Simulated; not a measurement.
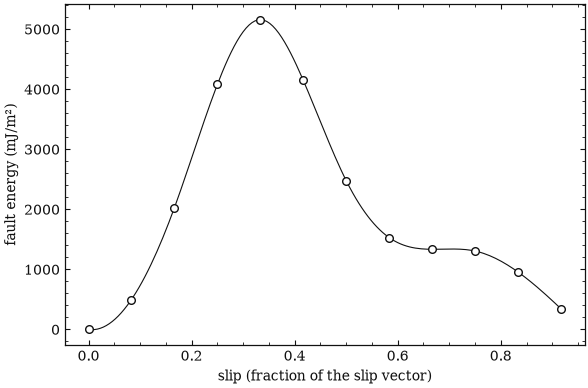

The plot gives the computed fault energy against slip.

How it was computed, with an electronic-structure code: rigid slide of a crystal across a plane by tilting cell vector c, one fault a cell, unrelaxed, by plane-wave density functional theory with PAW datasets, free energies less that of the undisturbed cell, pressure positive in compression; scalar-relativistic. Level: PBEsol, no spin polarisation.

For which of these solids was it computed?
A. WC, Fm-3m (No. 225), 10.3 Å³/atom
B. Li₂ZrN₂, P-3m1 (No. 164), 10.0 Å³/atom
C. Ti, Fm-3m (No. 225), 16.7 Å³/atom

Answer. B, Li₂ZrN₂: fault energy from 0.0 mJ/m² to 5158.4 mJ/m². The others give: WC, fault energy from 0.0 mJ/m² to 7028.4 mJ/m²; Ti, fault energy from 0.0 mJ/m² to 187.1 mJ/m².

For Li₂ZrN₂, limits of the calculation: atoms far too close at some points of the scan; odd k mesh can miss points on the zone edge.

For WC, limits of the calculation: atoms far too close at some points of the scan.

Cost: 24 of the runs behind this (PBEsol single point; inputs of 6 to 10 atoms) took 6 s to 2.4 min of wall time each (median 22 s), on 2 threads of Arm Neoverse N1 or Arm Neoverse V2. The hosts were shared with other jobs. The program was a development build.
